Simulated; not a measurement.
## Electronic structure of LiBeSb in real space

The calculation's input:

```
crystal:
  lattice:
    - [3.9972480341, 0.0, 0.0]
    - [-1.998624017, 3.4617183428, 0.0]
    - [0.0, 0.0, 6.4671505741]
  atoms:
    - { symbol: Li, position: [0.0, 0.0, 0.1530715345] }
    - { symbol: Li, position: [0.0, 0.0, 0.6530715345] }
    - { symbol: Be, position: [0.3333333333, 0.6666666667, 0.0068377817] }
    - { symbol: Be, position: [0.6666666667, 0.3333333333, 0.5068377817] }
    - { symbol: Sb, position: [0.3333333333, 0.6666666667, 0.3900906837] }
    - { symbol: Sb, position: [0.6666666667, 0.3333333333, 0.8900906837] }
basis:
  ecutwfc: 420
kpoints:
  mp_grid: { grid: [9, 9, 4] }
hamiltonian:
  xc: pbe
scf:
  occupations: { method: gaussian, width: 0.02 }
output:
  forces: true
  stress: true
  eigenvalues: true
  write_density: true
  write_potential: true
  elf: true
  volumetric_format: npy
relax:
  adjacent_minimum: "off"
  f_tol: 0.01
  max_steps: 30
  cell: { stress_tol: 0.1, fix: [volume] }
```

Run with:

```sh
dft run input.yaml --threads 1 --pin off --max-ram 2560MiB --backend cpu --events-out ev --progress --plain --runs-dir out
```

Below, planes, directions and counts refer to the conventional cell (a = 4.00 Å, b = 4.00 Å, c = 6.46 Å, α = 90.00°, β = 90.00°, γ = 120.00°).

The fields are those of the run's last geometry, not of the input's.

Space group P6₃mc; changed on purpose from its base cell (volume × 0.88, shape and atoms relaxed); computed pressure about 9 GPa in this cell.

Level of theory: DFT PBE, scalar-relativistic, plane waves, PAW.

The density is the valence pseudo-density of a PAW calculation; it isn't the true density close to the nuclei.

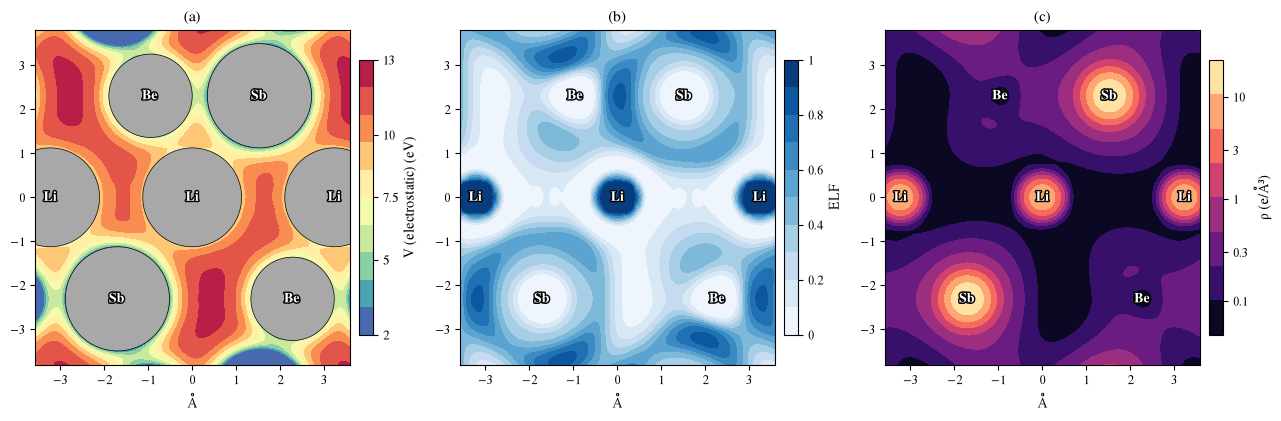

Figure 1. (a) electrostatic potential energy of an electron; (b) ELF; (c) valence charge density (pseudo) on the (110) plane of the conventional cell. Grey discs cover the atomic cores in the potential map.

Question: Describe what can be read from this map.

Answer: The section cuts through Li, Be and Sb sites.
Li–Be (2.50 Å): the density is about 0.13 e/Å³ at the midpoint; the ELF is about 0.30 at the midpoint.
Li–Sb (2.77 Å): ρ is about 0.21 e/Å³ halfway; the ELF reaches about 0.55 near the midpoint.
Be–Sb (2.48 Å): the density is about 0.43 e/Å³ at the midpoint; the ELF peaks at about 0.80 between the atoms.
Li–Sb (2.87 Å): the density is about 0.21 e/Å³ at the midpoint; the ELF reaches about 0.60 near the midpoint.
Between the atoms the lowest density in this plane is 0.05 e/Å³.
The features right at Li lie inside the PAW spheres, where the map follows smoothed inner orbitals and isn't to be read closely.
Outside the cores the potential energy rises away from the atoms and is highest about 1.9 Å from the nearest atoms; its zero is arbitrary.

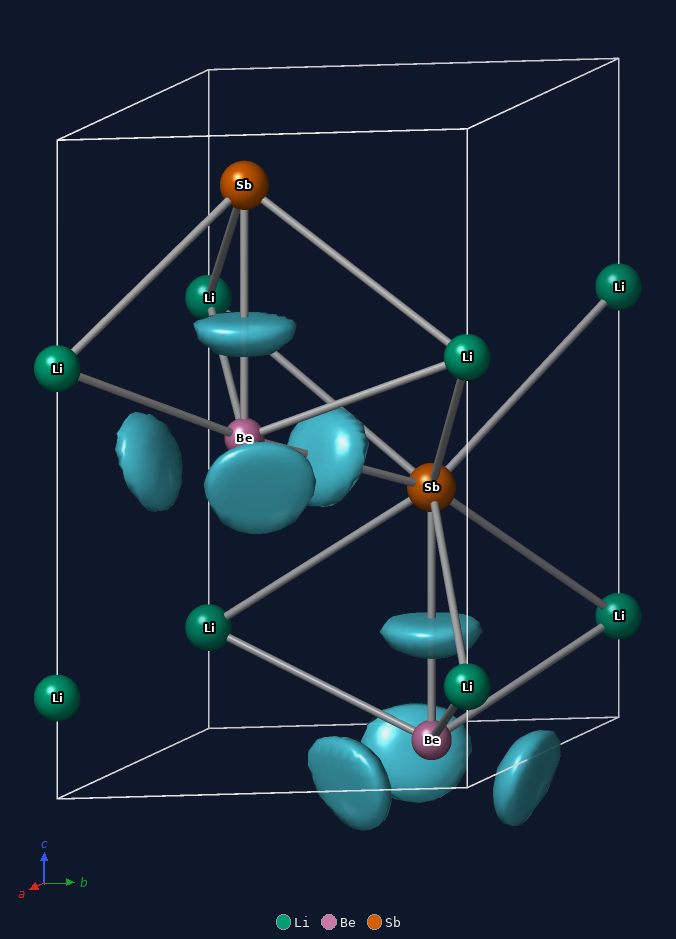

Figure 2. Isosurface of the electron localisation function at 0.75 (cyan), seen slightly off an axis. Only the valence region is drawn (cores and ρ < 0.01 e/Å³ removed). Sticks mark near contacts.

Question: Describe the localisation domains.

Answer: At this value the surface marks out eight regions between bonded Be–Sb atoms (shared pairs), counted in one cell of 6 atoms. Regions shared between cells count once. Profiles from the grid: Be–Sb (2.43 Å): the ELF peaks at about 0.85 between the atoms.

Question: Metal or insulator at this level of theory?

Answer: It is gapped, with a Kohn–Sham gap of 0.78 eV at the computed k-points, an upper bound to the gap of this method.

The PBE fixed-volume relaxation behind this (6 atoms in its input) took 55 s of wall time on one thread (processor not recorded). The program was a development build.
